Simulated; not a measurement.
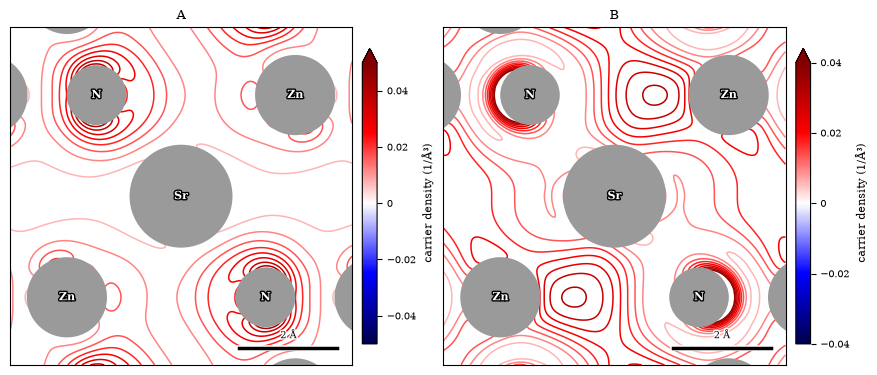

SrZn₂N₂, doped once with holes and once with electrons (0.2 e in the calculation's cell of 5 atoms, uniform background, atoms fixed). Each panel shows the carrier's density (positive where it sits) on the (110) plane of the conventional cell; grey discs cover the cores. Cores are masked to 1.0 Å (Sr), 0.8 Å (Zn) and 0.6 Å (N).

Space group P-3m1. The cell comes from a database of computed structures, not from a measurement.

All numbers below come from DFT PBE, scalar-relativistic, plane waves, PAW.

Q: Which panel shows the hole and which the electron?

A: A is the hole: outside the cores it is densest at the edge of the masked core of N; it divides as N about 50 %, Zn about 30 % and Sr about 20 %. B is the electron: outside the cores it is densest at the edge of the masked core of N; it divides as N about 35 %, Zn about 35 % and Sr about 30 %. Shares are sums over atomic cells sized by the Bader volumes, which fill 25 % (Sr), 35 % (Zn) and 40 % (N) of the cell, so only an excess over these marks a preference; they are shares of the net change, screening included, and the band-edge orbitals themselves can be more concentrated.

Timing: 3 timed runs behind this (inputs of 5 atoms) took 13 s of wall time each, on 2 threads of AMD EPYC 9R45 (Zen 5). Launch command: `dft run input.yaml --threads 2 --pin off --max-ram 4096MiB --backend cpu --events-out ev --progress --plain --runs-dir out`. The hosts were shared, and the program was a development build.
